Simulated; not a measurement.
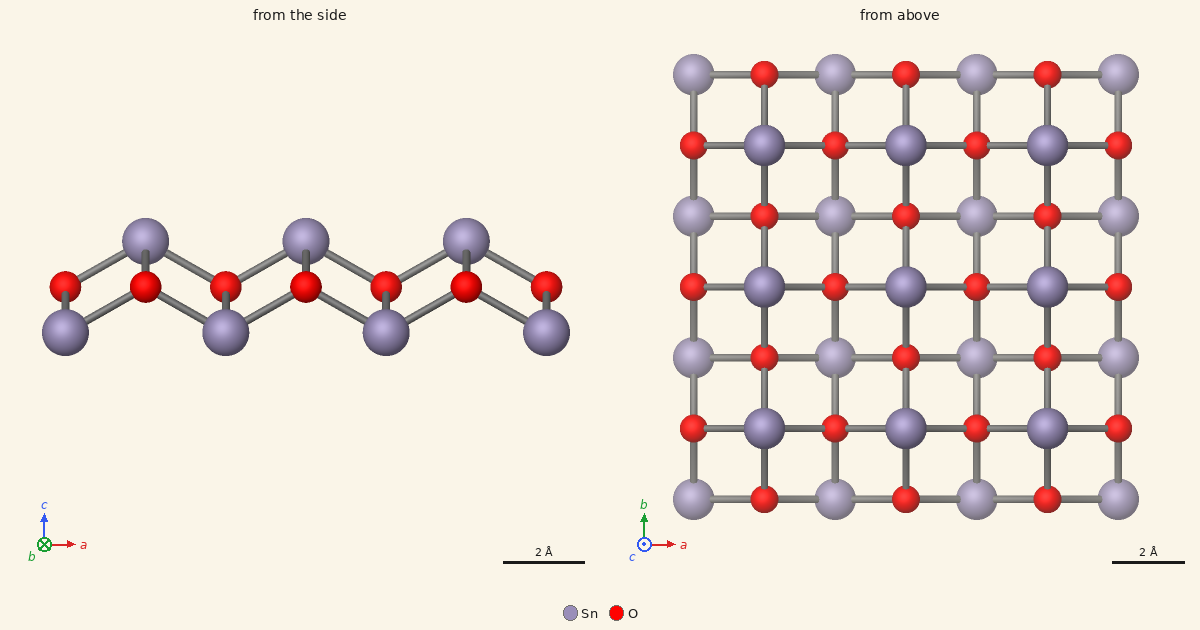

A ball-and-stick picture of a periodic sheet, seen from the side and from above. The surface normal points up in side views; the vacuum is left out. 3×3 cells are drawn in the plane, with atoms at the edges repeated.

The cell holds 2 Sn, 2 O.

**What do the upper and lower surfaces expose?**

The top face ends in Sn, the bottom face in Sn. The two faces are alike.

**How far apart are the outermost atoms along the normal?**

About 2.3 Å from the lowest to the highest atom.

**Name the atomic layers in order from the top face down.**

Three planes: Sn / O / Sn.

**How are the atoms bonded?**

The neighbours of Sn are four O at about 2.3 Å. About every O there are four Sn in a distorted tetrahedral arrangement at about 2.3 Å. The contacts within bonding distance build SnO layers parallel to the surface.

The structure was taken from a structure based on an entry of the Crystallography Open Database, from which a slab or single sheet was cut. The cell was then strained or its atoms displaced on purpose. The atoms were relaxed in a fixed cell with the program, DFT PBE+D3(BJ), scalar-relativistic, plane waves, PAW.

The PBE+D3(BJ) relaxation behind this (4 atoms in its input) took 14 s of wall time on 2 threads of Intel Xeon 6975P-C (Granite Rapids), with a peak memory of 0.69 GiB. The command was `dft run input.yaml --threads 2 --pin off --max-ram 5120MiB --backend cpu --events-out ev --progress --plain --runs-dir out`. The host was shared with other jobs. The program was a development build.
